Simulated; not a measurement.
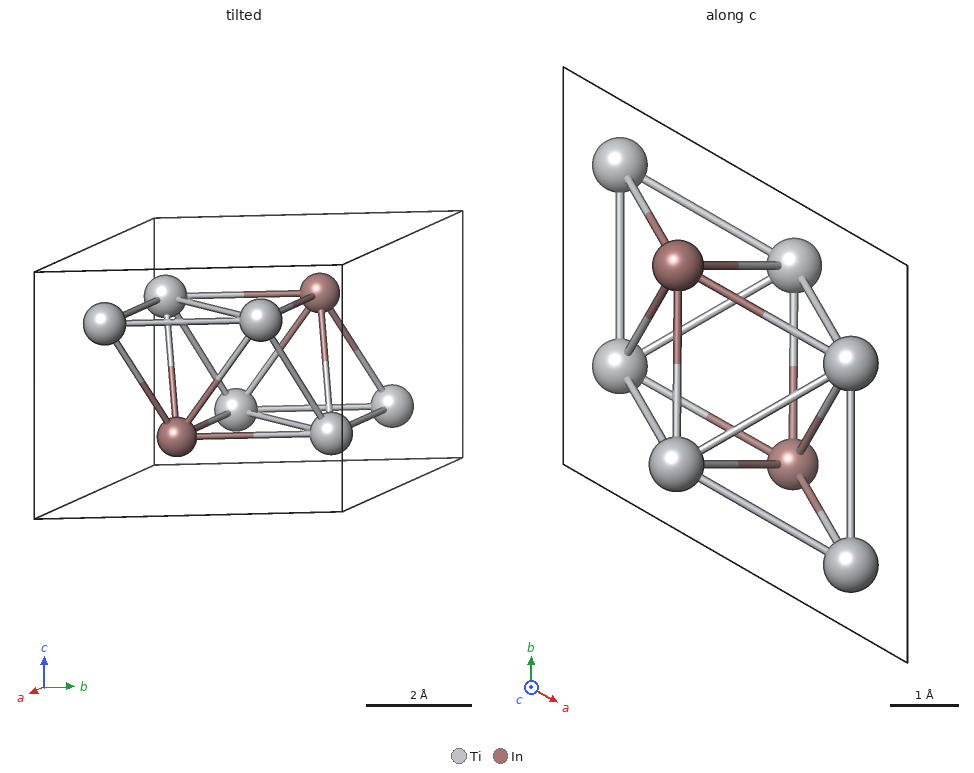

The figure gives a ball-and-stick picture of the atoms, viewed slightly off an axis and along the c axis. The frame is the conventional unit cell; atoms at its boundary are shown with their periodic copies. Cell: a = 5.92 Å, b = 5.92 Å, c = 4.79 Å, α = 90.00°, β = 90.00°, γ = 120.00°.

The model was built from a structure listed in the Materials Project. Earlier steps of the study, as a rule a relaxation of our own, may have changed the cell and positions, so they can lie some per cent off the listed ones. The program was used for an electronic-structure calculation on it.

### Notes on the structure:

Composition: Ti$_{3}$In. The space group is P6_3/mmc (No. 194); the lattice is primitive hexagonal. Cell content 6 Ti, 2 In; Z = 2. The Ti atoms are each bonded to eight Ti and four In in an anticuboctahedral arrangement (about 2.9 to 3.0 Å to Ti, 3.0 Å to In). Each In atom has twelve Ti in an anticuboctahedral arrangement at about 3.0 Å around it. The bonds build a three-dimensional framework.

The calculation used DFT PBEsol, scalar-relativistic, plane waves, PAW, with a basis cut at 420 eV, a 6×6×8 k-point grid, Gaussian smearing of 0.1 eV, no spin polarisation.

### How large a gap does the method give, if there is one?

A metal: bands cross the Fermi level.

### How charged are the atoms, by the Bader scheme?

Ti +0.43 e; In -1.30 e.

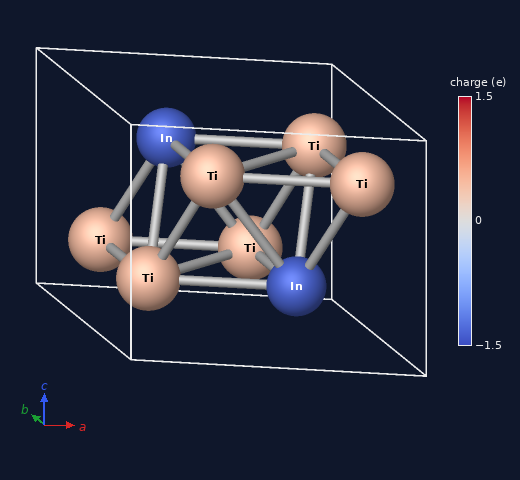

The atoms coloured by those charges. The run's cell of 8 atoms is drawn.

### Can this geometry be taken as optimised?

No. All forces vanish to within 0.01 eV/Å. The pressure is -4.5 GPa, so the cell would contract.

Timing: a run of the PBEsol single point behind this (8 atoms in its input) took 4 min on one thread of Intel Xeon at 2.5 GHz (Skylake/Cascade Lake), with a peak memory of 0.91 GiB. The command was `dft run input.yaml --threads 1 --pin off --max-ram 2560MiB --backend cpu --events-out ev --progress --plain --runs-dir out`. The host was shared, and the program was a development build.
